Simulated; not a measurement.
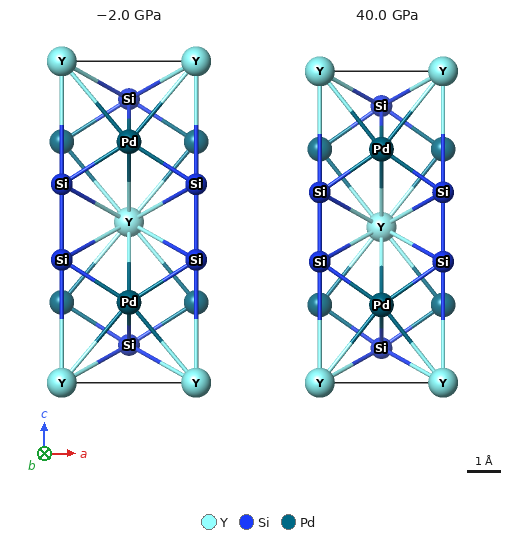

Crystalline YSi2Pd2 (set up in I4/mmm), relaxed (cell and atoms) at several target pressures. The picture shows the first and the last member. The picture is a ball-and-stick view of the conventional cell (2 times the calculation's cell), seen along the b axis. Lengths and directions refer to the drawn axes.

Computed with an electronic-structure code: DFT r2SCAN, scalar-relativistic, plane waves, PAW. Settings: plane-wave cutoff 500 eV; k-point mesh 12 × 12 × 12 at −2.0 to 20.0, 14 × 14 × 14 at 40.0 GPa; occupations gaussian; smearing width 0.1 eV; no spin polarisation; cell and atoms relaxed; force threshold 0.008 eV/Å.

```
pressure (GPa)  volume (Å³/atom)  a (Å)  c (Å)
          −2.0            17.224  4.161  9.950
           0.0            16.973  4.137  9.918
           2.0                 ?      ?      ?
           5.0            16.421  4.082  9.855
          10.0            15.948  4.031  9.815
          20.0            15.178  3.947  9.745
          40.0            14.057  3.819  9.640
```

Question: Fill in the missing row.

Answer: Murnaghan's form V = V₀(1 + B′P/B₀)^(−1/B′), with V₀ = 16.973 Å³ from the row at zero pressure, fits the other rows with B₀ = 141 GPa and B′ = 4.07 (largest miss 0.003 Å³). At 2.0 GPa it gives 16.973 × (1 + 4.07 × 2.0/141)^(−1/4.07) = 16.741 Å³ per atom. The calculation gives 16.740 Å³/atom (a = 4.114 Å, c = 9.890 Å). The estimate is 0.001 Å³/atom too high. From the first member to the last: Si–Y 3.166 → 2.906 Å, Pd–Pd 2.942 → 2.700 Å, Si–Si 2.339 → 2.147 Å.

The whole series:

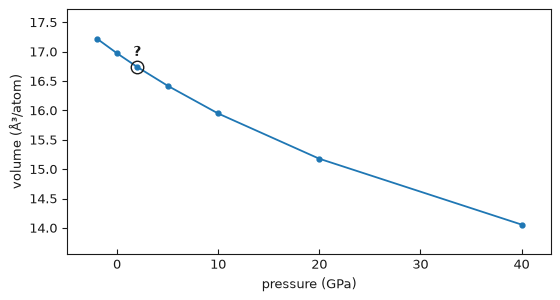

Whether another phase lies lower wasn't checked.

Cost: 7 of the runs behind this (inputs of 5 atoms) needed 3.9 to 8.7 min of wall time each (median 4.4 min), on one thread of Arm Neoverse N1 or Arm Neoverse V1. For example: r2SCAN cell relaxation, 8.7 min. Launch command: `dft run input.yaml --threads 1 --pin off --max-ram 2560MiB --backend cpu --events-out ev --progress --plain --runs-dir out`. The hosts were shared, so the times are rough. The program was a development build.
